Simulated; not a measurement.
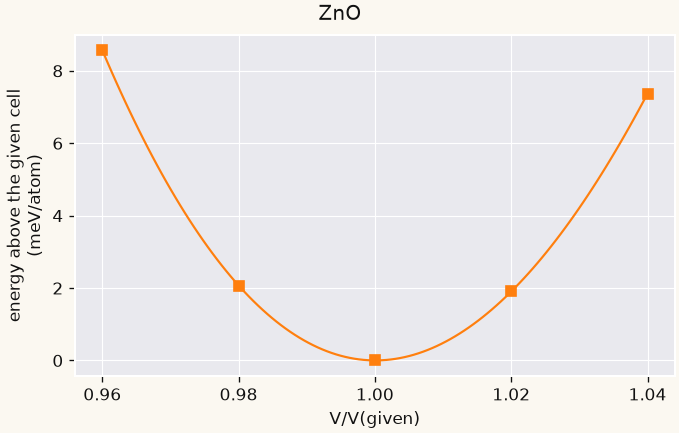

The figure shows the energy above the given cell against V/V(given) for ZnO, space group P6_3mc (No. 186).

Cell as given: a = 3.279 Å, b = 3.279 Å, c = 5.293 Å, α = 90.00°, β = 90.00°, γ = 120.00°; 4 atoms.

Calculation: plane-wave density functional theory, PAW datasets, Gaussian smearing 0.05 eV: equation of state, the given cell scaled in volume with shape and atoms relaxed at each volume (as far as symmetry leaves them free); third-order Birch-Murnaghan fit. Level: PBE, no spin polarisation.

```csv
setting,value
PAW set,soft_2
wave cutoff,420 eV
k mesh,12×12×8
```

V(given) is 12.33 Å³/atom.

Q: What equilibrium volume and bulk modulus follow from the curve?

A: A third-order Birch–Murnaghan fit gives V0 = 12.33 Å³/atom, B0 = 129 GPa and B′ = 4.4.

The computed values:

| V/V(given) | energy above the given cell (meV/atom) |
| --- | --- |
| 0.96 | 8.57 |
| 0.98 | 2.07 |
| 1.00 | 0.00 |
| 1.02 | 1.91 |
| 1.04 | 7.37 |

Wall times with 4 atoms in the input, where recorded: PBE fixed-volume relaxation (4 runs), 5 to 5.6 s each; PBE single point, 22 s. They ran on 4 threads of Arm Neoverse V2. The times give a sense of scale, and aren't a controlled comparison. The hosts were shared with other jobs. The program was a development build.
